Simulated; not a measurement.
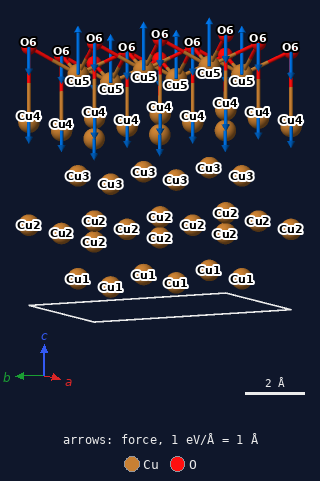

Starting geometry of a slab of composition Cu5O (cut from the Fm-3m phase) with the computed forces as blue arrows. The picture is a ball-and-stick view of the 2 × 3 repeat of the cell, outlined in the plane, without the vacuum, seen from a free direction.

Case: O put over a Cu atom of a lower plane. The slab is the (1 0 0) face of Cu with O on it. 2 atoms are held fixed.

Theory: DFT PBEsol, scalar-relativistic, plane waves, PAW. Settings: plane-wave cutoff 420 eV; k-point mesh 11 × 11 × 1; occupations gaussian; smearing width 0.1 eV; no spin polarisation; dipole correction; atoms relaxed in a fixed cell; force threshold 0.03 eV/Å; at most 70 steps.

Q: What follows when this structure is relaxed?

A: It isn't relaxed: the largest force vector, on Cu5, is 1.70 eV/Å. The final displacements follow the starting forces only in part (cosine between the two patterns 0.85). After 5 geometry steps the energy has fallen by 0.266 eV per cell of the calculation. Largest force component left free by the constraints: 1.7 eV/Å at the start, 0.0018 eV/Å at the end. The largest move is that of Cu5, 0.31 Å along the normal (+c). By element the largest moves are Cu 0.31 Å, O 0.01 Å. The cell stays as it was. Near-neighbour distances that change, for instance: Cu4–Cu5 2.479 → 2.721 Å, Cu5–O6 1.987 → 1.866 Å, Cu3–Cu4 2.523 → 2.502 Å, Cu4–O6 2.604 → 2.611 Å. Bond angles that change, for instance: O6–Cu5–O6 127.4° → 145.4°, Cu5–O6–Cu5 127.4° → 145.4°, O6–Cu5–O6 78.7° → 84.9°.

Limits of the set-up: the cell has an odd number of electrons but was run without spin polarisation; the periodic images lie only 2.5 Å apart, so the values are limited by the cell's size.

Cost: the PBEsol relaxation behind this (6 atoms in its input) needed 1.8 min of wall time on one thread of Intel Xeon 6975P-C (Granite Rapids), with a peak memory of 0.51 GiB. Command: `dft run input.yaml --threads 1 --pin off --max-ram 2560MiB --backend cpu --events-out ev --progress --plain --runs-dir out`. The host was shared with other jobs. The program was a development build.
